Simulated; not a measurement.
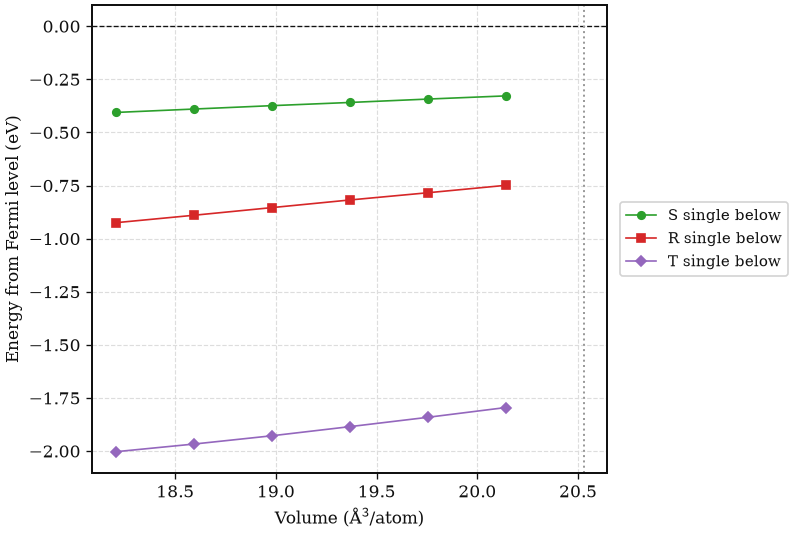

Levels at named k points against volume, from the Fermi level of each run. Each is named by its point, its degeneracy (spin aside) and its side of the Fermi level at the middle volume, where it is the nearest level on that side. One run is left out (dotted line).

System: GaAs, space group Imm2, 2 atoms in the primitive cell. The cell is scaled at fixed shape and fractional positions; at the middle volume, a = 3.91 Å, b = 3.91 Å, c = 3.91 Å, α = 101.29°, β = 95.33°, γ = 135.34°. Level of theory: PBE, all-electron LAPW, no spin polarisation, no spin-orbit coupling, 10×10×10 k mesh, Fermi-Dirac smearing of 0.05 eV.

| volume | S single below (eV) | R single below (eV) | T single below (eV) |
| --- | --- | --- | --- |
| 18.20 Å³/atom | −0.41 | −0.93 | −2.00 |
| 18.59 Å³/atom | −0.39 | −0.89 | −1.97 |
| 18.98 Å³/atom | −0.37 | −0.85 | −1.93 |
| 19.37 Å³/atom | −0.36 | −0.82 | −1.89 |
| 19.75 Å³/atom | −0.34 | −0.78 | −1.84 |
| 20.14 Å³/atom | −0.33 | −0.75 | −1.79 |

Estimate the levels at 20.53 Å³/atom.

Answer. Fits against the logarithm of the volume give −0.31 eV for S single below, −0.72 eV for R single below and −1.76 eV for T single below. The run gives −0.31, −0.71 and −1.75 eV; the largest miss is 0.01 eV.

Does any of these levels cross the Fermi level?

Answer. No: each stays on its side over the whole range; the nearest approach is 0.31 eV.

Spin-orbit coupling is left out, which matters for As. The usual form of GaAs is zincblende. The Fermi level is that of this mesh and smearing. The pressure runs from 4 to −3 GPa along the series.

Cost: 7 timed runs behind this (PBE single point; inputs of 2 atoms) took 83 to 91 s of wall time each (median 86 s), on one thread of Arm Neoverse V1. Launch command: `dft run input.yaml --threads 1 --pin off --max-ram 3072MiB --backend cpu --events-out ev --progress --plain --runs-dir out`. The hosts were shared with other jobs. The program was a development build.
